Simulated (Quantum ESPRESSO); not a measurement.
**Run report: Ir, geometry relaxation (part 1 of 3)**

The run: geometry relaxation of Ir (P-1, 2 atoms in the cell). Method and program: Kohn-Sham DFT of a periodic cell, WC, PseudoDojo 0.4.1 SR PBE standard, no spin polarisation (Quantum ESPRESSO 7.5).

The structure derives from a Materials Project entry.

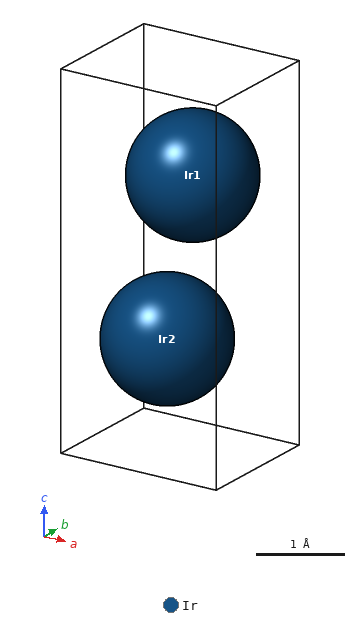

Fig. 1: The starting structure (spheres-only view of the cell of the calculation, seen slightly off an axis; atoms are numbered from 1 in the order of the input). An atom can appear more than once, as a periodic image.

## Input
```
&CONTROL
  calculation = 'relax'
  prefix = 'pwscf'
  outdir = './tmp'
  pseudo_dir = './pseudo'
  tprnfor = .true.
  disk_io = 'low'
  nstep = 40
  forc_conv_thr = 0.0004
  etot_conv_thr = 1d-05
/
&SYSTEM
  ibrav = 0
  A = 2.75137789
  nat = 2
  ntyp = 1
  ecutwfc = 68
  nbnd = 25
  input_dft = 'wc'
  occupations = 'smearing'
  smearing = 'gaussian'
  degauss = 0.00367493
/
&ELECTRONS
  conv_thr = 4d-10
  electron_maxstep = 120
  mixing_beta = 0.5
  diagonalization = 'cg'
  mixing_mode = 'local-TF'
  startingwfc = 'atomic'
/
&IONS
  ion_dynamics = 'bfgs'
/
ATOMIC_SPECIES
Ir   192.2170 Ir.upf
CELL_PARAMETERS alat
   1.0000000000    0.0000000000    0.0000000000
  -0.5000000018    0.8660254045    0.0000000000
   0.0000000000    0.0000000000    1.6218382855
ATOMIC_POSITIONS alat
Ir     0.5009145694    0.2917412689    1.2136136258
Ir    -0.0009145712    0.5742841356    0.4082246597
K_POINTS automatic
6 6 3 0 0 0
```

Run on 1 thread of Intel Xeon (Sapphire Rapids), 16 GiB of memory available, shared host.

Launch command:
```bash
OMP_NUM_THREADS=1 pw.x -in pw.in > pw.out
```

## The program's output
```
This program is part of the open-source Quantum ESPRESSO suite
     for quantum simulation of materials; please cite
         "P. Giannozzi et al., J. Phys.:Condens. Matter 21 395502 (2009);
         "P. Giannozzi et al., J. Phys.:Condens. Matter 29 465901 (2017);
         "P. Giannozzi et al., J. Chem. Phys. 152 154105 (2020);
          URL
     in publications or presentations arising from this work. More details at

     IMPORTANT: XC functional enforced from input :
     Exchange-correlation= WC
                           (   1   4  11   4   0   0   0)
     Any further DFT definition will be discarded
     Please, verify this is what you really want

     Message from routine setup:
     using ibrav=0 with symmetry is DISCOURAGED, use correct ibrav instead

     G-vector sticks info
     --------------------
     sticks:   dense  smooth     PW     G-vecs:    dense   smooth      PW
     Sum         511     511    151                14955    14955    2539

     Using Slab Decomposition

     bravais-lattice index     =            0
     lattice parameter (alat)  =       5.1994  a.u.
     unit-cell volume          =     197.4174 (a.u.)^3
     number of atoms/cell      =            2
     number of atomic types    =            1
     number of electrons       =        34.00
     number of Kohn-Sham states=           25
     kinetic-energy cutoff     =      68.0000  Ry
     charge density cutoff     =     272.0000  Ry
     scf convergence threshold =      4.0E-10
     mixing beta               =       0.5000
     number of iterations used =            8  local-TF  mixing
     energy convergence thresh.=      1.0E-05
     force convergence thresh. =      4.0E-04
     Exchange-correlation= WC
                           (   1   4  11   4   0   0   0)
     nstep                     =           40

     celldm(1)=   5.199351  celldm(2)=   0.000000  celldm(3)=   0.000000
     celldm(4)=   0.000000  celldm(5)=   0.000000  celldm(6)=   0.000000

     crystal axes: (cart. coord. in units of alat)
               a(1) = (   1.000000   0.000000   0.000000 )
               a(2) = (  -0.500000   0.866025   0.000000 )
               a(3) = (   0.000000   0.000000   1.621838 )

     reciprocal axes: (cart. coord. in units 2 pi/alat)
               b(1) = (  1.000000  0.577350 -0.000000 )
               b(2) = (  0.000000  1.154701  0.000000 )
               b(3) = (  0.000000 -0.000000  0.616584 )

     PseudoPot. # 1 for Ir read from file:
     Ir.upf
     Pseudo is Norm-conserving + core correction, Zval = 17.0
     Generated using ONCVPSP code by D. R. Hamann
     Using radial grid of 1310 points,  8 beta functions with:
                l(1) =   0
                l(2) =   0
                l(3) =   1
                l(4) =   1
                l(5) =   2
                l(6) =   2
                l(7) =   3
                l(8) =   3

     atomic species   valence    mass     pseudopotential
     Ir               17.00   192.21700     Ir( 1.00)

      2 Sym. Ops., with inversion, found

   Cartesian axes

     site n.     atom                  positions (alat units)
         1        Ir     tau(   1) = (   0.5009146   0.2917413   1.2136136  )
         2        Ir     tau(   2) = (  -0.0009146   0.5742841   0.4082247  )

     number of k points=    56  Gaussian smearing, width (Ry)=  0.0037
                       cart. coord. in units 2pi/alat
        k(    1) = (   0.0000000   0.0000000   0.0000000), wk =   0.0185185
        k(    2) = (   0.0000000   0.0000000   0.2055281), wk =   0.0370370
        k(    3) = (   0.0000000   0.1924501   0.0000000), wk =   0.0370370
        k(    4) = (   0.0000000   0.1924501   0.2055281), wk =   0.0370370
        k(    5) = (   0.0000000   0.3849002   0.0000000), wk =   0.0370370
        k(    6) = (   0.0000000   0.3849002   0.2055281), wk =   0.0370370
        k(    7) = (   0.0000000  -0.5773503   0.0000000), wk =   0.0185185
        k(    8) = (   0.0000000  -0.5773503   0.2055281), wk =   0.0370370
        k(    9) = (   0.1666667   0.2886751   0.0000000), wk =   0.0370370
        k(   10) = (   0.1666667   0.2886751   0.2055281), wk =   0.0370370
        k(   11) = (   0.1666667   0.4811252   0.0000000), wk =   0.0370370
        k(   12) = (   0.1666667   0.4811252   0.2055281), wk =   0.0370370
        k(   13) = (   0.3333333   0.5773503   0.0000000), wk =   0.0370370
        k(   14) = (   0.3333333   0.5773503   0.2055281), wk =   0.0370370
        k(   15) = (  -0.1666667   0.0962250   0.0000000), wk =   0.0370370
        k(   16) = (   0.1666667   0.0962250   0.0000000), wk =   0.0370370
        k(   17) = (   0.0000000   0.1924501  -0.2055281), wk =   0.0370370
        k(   18) = (  -0.1666667   0.0962250   0.2055281), wk =   0.0370370
        k(   19) = (   0.1666667   0.0962250   0.2055281), wk =   0.0370370
        k(   20) = (  -0.1666667  -0.0962250   0.2055281), wk =   0.0370370
        k(   21) = (   0.1666667  -0.0962250   0.2055281), wk =   0.0370370
        k(   22) = (  -0.3333333   0.1924501   0.0000000), wk =   0.0370370
        k(   23) = (   0.3333333   0.1924501   0.0000000), wk =   0.0370370
        k(   24) = (   0.0000000   0.3849002  -0.2055281), wk =   0.0370370
        k(   25) = (  -0.3333333   0.1924501   0.2055281), wk =   0.0370370
        k(   26) = (   0.3333333   0.1924501   0.2055281), wk =   0.0370370
        k(   27) = (  -0.3333333  -0.1924501   0.2055281), wk =   0.0370370
        k(   28) = (   0.3333333  -0.1924501   0.2055281), wk =   0.0370370
        k(   29) = (   0.5000000  -0.2886751   0.0000000), wk =   0.0185185
        k(   30) = (  -0.5000000  -0.2886751   0.0000000), wk =   0.0185185
        k(   31) = (   0.5000000  -0.2886751   0.2055281), wk =   0.0370370
        k(   32) = (  -0.5000000  -0.2886751   0.2055281), wk =   0.0370370
        k(   33) = (  -0.1666667   0.2886751   0.0000000), wk =   0.0370370
        k(   34) = (   0.3333333   0.0000000   0.0000000), wk =   0.0370370
        k(   35) = (  -0.1666667   0.2886751  -0.2055281), wk =   0.0370370
        k(   36) = (   0.1666667  -0.2886751  -0.2055281), wk =   0.0370370
        k(   37) = (   0.3333333   0.0000000   0.2055281), wk =   0.0370370
        k(   38) = (  -0.3333333  -0.0000000   0.2055281), wk =   0.0370370
        k(   39) = (   0.1666667   0.2886751  -0.2055281), wk =   0.0370370
        k(   40) = (  -0.1666667   0.4811252   0.0000000), wk =   0.0370370
        k(   41) = (  -0.3333333   0.3849002   0.0000000), wk =   0.0370370
        k(   42) = (   0.5000000   0.0962250   0.0000000), wk =   0.0370370
        k(   43) = (  -0.3333333  -0.3849002   0.0000000), wk =   0.0370370
        k(   44) = (   0.5000000  -0.0962250   0.0000000), wk =   0.0370370
        k(   45) = (  -0.1666667   0.4811252  -0.2055281), wk =   0.0370370
        k(   46) = (   0.1666667  -0.4811252  -0.2055281), wk =   0.0370370
        k(   47) = (  -0.3333333   0.3849002   0.2055281), wk =   0.0370370
        k(   48) = (   0.5000000   0.0962250   0.2055281), wk =   0.0370370
        k(   49) = (  -0.5000000  -0.0962250   0.2055281), wk =   0.0370370
        k(   50) = (   0.3333333  -0.3849002   0.2055281), wk =   0.0370370
        k(   51) = (  -0.3333333  -0.3849002  -0.2055281), wk =   0.0370370
        k(   52) = (   0.5000000  -0.0962250  -0.2055281), wk =   0.0370370
        k(   53) = (  -0.5000000   0.0962250  -0.2055281), wk =   0.0370370
        k(   54) = (   0.3333333   0.3849002  -0.2055281), wk =   0.0370370
        k(   55) = (  -0.1666667  -0.4811252   0.2055281), wk =   0.0370370
        k(   56) = (   0.3333333  -0.5773503  -0.2055281), wk =   0.0370370

     Dense  grid:    14955 G-vectors     FFT dimensions: (  27,  27,  45)

     Initial potential from superposition of free atoms

     starting charge      33.9997, renormalised to      34.0000
     Starting wfcs are   20 atomic +    5 random wfcs

     Self-consistent Calculation

     iteration #  1     ecut=    68.00 Ry     beta= 0.50
     CG style diagonalization
     c_bands:  1 eigenvalues not converged
     c_bands:  1 eigenvalues not converged
     c_bands:  1 eigenvalues not converged
     c_bands:  1 eigenvalues not converged
     c_bands:  1 eigenvalues not converged
     ethr =  1.00E-02,  avg # of iterations =  4.7

     Threshold (ethr) on eigenvalues was too large:
     Diagonalizing with lowered threshold

     CG style diagonalization
     c_bands:  2 eigenvalues not converged
     c_bands:  2 eigenvalues not converged
     c_bands:  5 eigenvalues not converged
     c_bands:  4 eigenvalues not converged
     c_bands:  2 eigenvalues not converged
     c_bands:  3 eigenvalues not converged
     c_bands:  3 eigenvalues not converged
     c_bands:  3 eigenvalues not converged
     c_bands:  5 eigenvalues not converged
     c_bands:  4 eigenvalues not converged
     c_bands:  4 eigenvalues not converged
     c_bands:  5 eigenvalues not converged
     c_bands:  4 eigenvalues not converged
     c_bands:  2 eigenvalues not converged
     c_bands:  5 eigenvalues not converged
     c_bands:  4 eigenvalues not converged
     c_bands:  1 eigenvalues not converged
     c_bands:  3 eigenvalues not converged
     c_bands:  1 eigenvalues not converged
     c_bands:  4 eigenvalues not converged
     c_bands:  2 eigenvalues not converged
     c_bands:  3 eigenvalues not converged
     c_bands:  4 eigenvalues not converged
     c_bands:  5 eigenvalues not converged
     c_bands:  5 eigenvalues not converged
     c_bands:  5 eigenvalues not converged
     c_bands:  4 eigenvalues not converged
     c_bands:  5 eigenvalues not converged
     c_bands:  2 eigenvalues not converged
     c_bands:  2 eigenvalues not converged
     c_bands:  2 eigenvalues not converged
     c_bands:  4 eigenvalues not converged
     c_bands:  1 eigenvalues not converged
     c_bands:  4 eigenvalues not converged
     c_bands:  3 eigenvalues not converged
     c_bands:  2 eigenvalues not converged
     c_bands:  2 eigenvalues not converged
     c_bands:  2 eigenvalues not converged
     c_bands:  5 eigenvalues not converged
     c_bands:  4 eigenvalues not converged
     c_bands:  5 eigenvalues not converged
     c_bands:  5 eigenvalues not converged
     c_bands:  5 eigenvalues not converged
     c_bands:  4 eigenvalues not converged
     c_bands:  4 eigenvalues not converged
     c_bands:  4 eigenvalues not converged
     c_bands:  5 eigenvalues not converged
     c_bands:  5 eigenvalues not converged
     c_bands:  1 eigenvalues not converged
     ethr =  1.52E-05,  avg # of iterations =  9.7

     total energy              =    -460.40736032 Ry
     estimated scf accuracy    <       0.04758350 Ry

     iteration #  2     ecut=    68.00 Ry     beta= 0.50
     CG style diagonalization
     ethr =  1.40E-04,  avg # of iterations =  3.0

     total energy              =    -460.40347566 Ry
     estimated scf accuracy    <       0.01320299 Ry

     iteration #  3     ecut=    68.00 Ry     beta= 0.50
     CG style diagonalization
     ethr =  3.88E-05,  avg # of iterations =  3.6

     total energy              =    -460.40744560 Ry
     estimated scf accuracy    <       0.00005946 Ry

     iteration #  4     ecut=    68.00 Ry     beta= 0.50
     CG style diagonalization
     c_bands:  1 eigenvalues not converged
     c_bands:  1 eigenvalues not converged
     c_bands:  1 eigenvalues not converged
     c_bands:  2 eigenvalues not converged
     c_bands:  1 eigenvalues not converged
     c_bands:  1 eigenvalues not converged
     c_bands:  1 eigenvalues not converged
     ethr =  1.75E-07,  avg # of iterations =  6.8

     total energy              =    -460.40877528 Ry
     estimated scf accuracy    <       0.00053500 Ry

     iteration #  5     ecut=    68.00 Ry     beta= 0.50
     CG style diagonalization
     c_bands:  1 eigenvalues not converged
     ethr =  1.75E-07,  avg # of iterations =  3.0

     total energy              =    -460.40832244 Ry
     estimated scf accuracy    <       0.00066447 Ry

     iteration #  6     ecut=    68.00 Ry     beta= 0.50
     CG style diagonalization
     ethr =  1.75E-07,  avg # of iterations =  4.5

     total energy              =    -460.40850994 Ry
     estimated scf accuracy    <       0.00001930 Ry

     iteration #  7     ecut=    68.00 Ry     beta= 0.50
     CG style diagonalization
     ethr =  5.68E-08,  avg # of iterations =  3.1

     total energy              =    -460.40847732 Ry
     estimated scf accuracy    <       0.00004375 Ry

     iteration #  8     ecut=    68.00 Ry     beta= 0.50
     CG style diagonalization
     ethr =  5.68E-08,  avg # of iterations =  4.0

     total energy              =    -460.40849301 Ry
     estimated scf accuracy    <       0.00000999 Ry

     iteration #  9     ecut=    68.00 Ry     beta= 0.50
     CG style diagonalization
     ethr =  2.94E-08,  avg # of iterations =  3.0

     total energy              =    -460.40849305 Ry
     estimated scf accuracy    <       0.00000420 Ry

     iteration # 10     ecut=    68.00 Ry     beta= 0.50
     CG style diagonalization
     ethr =  1.24E-08,  avg # of iterations =  3.0

     total energy              =    -460.40849044 Ry
     estimated scf accuracy    <       0.00000346 Ry

[... 42 further cycles ...]
     iteration #  4     ecut=    68.00 Ry     beta= 0.50
     CG style diagonalization
     ethr =  1.22E-11,  avg # of iterations =  4.0

     total energy              =    -460.40861272 Ry
     estimated scf accuracy    <          3.4E-10 Ry

     iteration #  5     ecut=    68.00 Ry     beta= 0.50
     CG style diagonalization
     ethr =  9.87E-13,  avg # of iterations =  3.6

     total energy              =    -460.40861272 Ry
     estimated scf accuracy    <          1.1E-10 Ry

     iteration #  6     ecut=    68.00 Ry     beta= 0.50
     CG style diagonalization
     ethr =  3.17E-13,  avg # of iterations =  3.4

     End of self-consistent calculation

          k = 0.0000 0.0000 0.0000 (  1811 PWs)   bands (ev):

   -68.0838 -68.0256 -25.3176 -24.6029 -24.5956 -24.5929 -24.4903 -24.4896
    13.9016  16.9723  21.0426  21.2117  21.2162  21.8412  21.8481  22.5257
    22.5484  24.0350  25.0730  25.0963  31.5471  38.5906  40.5035  41.5872
    45.5125

          k = 0.0000 0.0000 0.2055 (  1876 PWs)   bands (ev):

   -68.0693 -68.0402 -25.1440 -24.7869 -24.5694 -24.5672 -24.5167 -24.5155
    15.0406  16.8248  20.6141  20.9861  20.9864  21.3580  21.3618  21.3682
    23.6236  23.6411  24.8867  24.8909  36.1267  37.7802  39.5747  42.4078
    43.5234

          k = 0.0000 0.1925 0.0000 (  1850 PWs)   bands (ev):

   -68.0714 -68.0200 -25.2591 -24.7246 -24.6374 -24.6287 -24.6248 -24.5128
    14.9038  17.7820  20.2538  21.0167  21.3108  21.9907  22.0633  22.0637
    22.4407  22.6398  25.3805  28.5296  31.3833  39.6369  41.3605  42.0110
    42.4642

          k = 0.0000 0.1925 0.2055 (  1869 PWs)   bands (ev):

   -68.0586 -68.0329 -25.1227 -24.8328 -24.6810 -24.6075 -24.6064 -24.5441
    15.9376  17.7490  19.8235  20.3866  20.5735  21.5777  21.5839  22.0685
    23.4827  23.7158  24.9362  25.9160  36.0267  39.2217  40.7049  41.3966
    43.0053

          k = 0.0000 0.3849 0.0000 (  1870 PWs)   bands (ev):

   -68.0446 -68.0108 -25.1175 -24.9874 -24.8839 -24.7168 -24.7050 -24.5611
    16.9448  18.0425  18.9408  20.5044  21.1911  21.3563  21.7134  24.1943
    24.1968  24.5826  25.6777  31.2520  32.5490  34.2841  38.2359  39.0416
    41.0531

          k = 0.0000 0.3849 0.2055 (  1872 PWs)   bands (ev):

   -68.0361 -68.0193 -25.1353 -25.0182 -24.8360 -24.7031 -24.6782 -24.6003
    17.1102  18.1285  19.0194  19.7860  21.4755  21.8973  22.4462  23.5665
    24.5024  24.5220  25.2158  27.3461  34.3163  37.1086  38.6368  40.4122
    41.3551

          k = 0.0000-0.5774 0.0000 (  1890 PWs)   bands (ev):

   -68.0285 -68.0089 -25.1183 -25.0137 -25.0081 -24.7761 -24.7551 -24.5861
    17.5994  17.6574  18.1982  20.8620  21.4101  21.4998  21.9658  25.5830
    25.7567  25.9772  27.6875  29.1120  32.7810  34.7669  35.5573  35.9304
    38.0027

          k = 0.0000-0.5774 0.2055 (  1874 PWs)   bands (ev):

   -68.0236 -68.0138 -25.2020 -25.1308 -24.8407 -24.7380 -24.7133 -24.6288
    17.0506  17.7564  18.9778  19.3680  21.7481  22.4336  24.0160  24.9385
    25.7387  25.8758  25.8985  28.1011  32.2553  32.4702  38.4705  39.1668
    39.3194

          k = 0.1667 0.2887 0.0000 (  1865 PWs)   bands (ev):

   -68.0516 -68.0128 -25.1573 -24.8702 -24.8505 -24.6829 -24.6816 -24.5861
    16.5861  18.7974  19.4879  19.5215  20.9548  21.1418  22.1896  22.6571
    23.8362  24.5337  25.4223  31.2639  31.7187  36.8985  37.3823  40.4306
    42.5908

          k = 0.1667 0.2887 0.2055 (  1873 PWs)   bands (ev):

   -68.0419 -68.0225 -25.1098 -24.9525 -24.7876 -24.7302 -24.6327 -24.6172
    17.2074  18.6619  19.2937  19.7927  20.5587  21.1034  21.8043  23.0308
    24.2311  24.5276  25.2280  27.1942  35.6766  38.3256  39.0685  40.5173
    41.0835

          k = 0.1667 0.4811 0.0000 (  1869 PWs)   bands (ev):

   -68.0284 -68.0089 -25.0498 -25.0139 -24.9591 -24.8019 -24.7757 -24.6626
    18.1968  18.4095  18.4491  20.3594  20.6322  21.4219  21.9525  24.3020
    25.3981  25.4456  27.3136  30.9553  32.7550  33.8948  35.3029  38.8376
    39.1889

          k = 0.1667 0.4811 0.2055 (  1868 PWs)   bands (ev):

   -68.0235 -68.0138 -25.1452 -25.0834 -24.8614 -24.7868 -24.7178 -24.6647
    17.6936  18.5287  19.0444  20.0571  20.5452  21.8784  22.5039  23.5179
    24.7100  25.9275  27.5593  29.3400  32.4144  34.6284  36.5200  39.2991
    39.6698

          k = 0.3333 0.5774 0.0000 (  1905 PWs)   bands (ev):

   -68.0143 -68.0140 -25.0140 -24.9117 -24.9117 -24.8882 -24.8848 -24.8009
    18.2687  19.1980  19.2013  19.9559  20.7511  20.7602  22.5705  24.7952
    24.8039  25.1270  29.1369  29.1393  30.7369  37.3306  38.0706  38.0794
    38.8126

          k = 0.3333 0.5774 0.2055 (  1878 PWs)   bands (ev):

   -68.0142 -68.0141 -25.0763 -25.0755 -24.9614 -24.8549 -24.7193 -24.7184
    18.8466  18.8476  18.9967  19.9309  20.8471  20.8537  22.4089  23.3271
    25.0638  25.0646  30.4213  30.4314  32.9773  34.0193  34.0318  35.7688
    42.4670

          k =-0.1667 0.0962 0.0000 (  1850 PWs)   bands (ev):

   -68.0714 -68.0201 -25.2589 -24.7260 -24.6360 -24.6290 -24.6254 -24.5122
    14.9043  17.7840  20.2501  21.0197  21.3091  21.9996  22.0661  22.0680
    22.4296  22.6362  25.3718  28.5387  31.3819  39.6271  41.3690  42.0282
    42.4688

          k = 0.1667 0.0962 0.0000 (  1850 PWs)   bands (ev):
```

Timing: the WC relaxation behind this (2 atoms in its input) took 7 min of wall time on one thread of Intel Xeon Platinum 8488C (Sapphire Rapids). The machine was shared with other jobs, which can slow a run.
